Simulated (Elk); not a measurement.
The structure in question:

Space group P6_3/mmc (No. 194). a = 3.882 Å, b = 3.882 Å, c = 6.416 Å, α = 90.00°, β = 90.00°, γ = 120.00°
```csv
atom,site,symmetry,x,y,z
Si,4f,3m.,0.3333,0.6667,0.0630
```

### Summarise the structure in words.

The element is silicon. The lattice is primitive hexagonal and the space group P6_3/mmc (No. 194). The prototype is hexagonal diamond (lonsdaleite type). The cell holds four atoms. The neighbours of Si are four Si in a tetrahedral arrangement at 2.38 to 2.40 Å. The bonds build a three-dimensional framework.

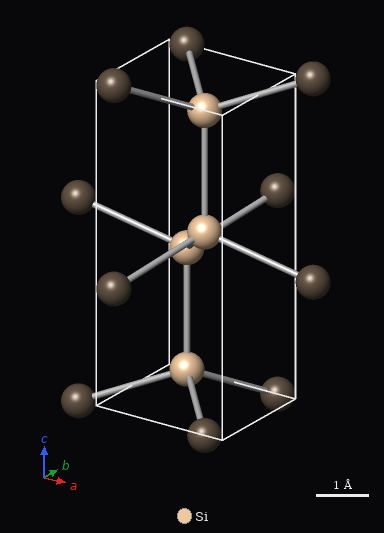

Figure: ball-and-stick view slightly off an axis. The conventional unit cell is drawn as a box. Atoms just outside the outline that bond to atoms inside are added, in fainter colours.

The structure comes from a structure listed in the Materials Project. The cell was then strained or its atoms displaced on purpose. A calculation with Elk used it as input.

Time and hardware: the Elk run behind this (4 atoms in its input) took 72 s on one thread of Intel Xeon Platinum 8488C (Sapphire Rapids). Launch command: `OMP_NUM_THREADS=1 elk`. The host was shared, so the time is rough.
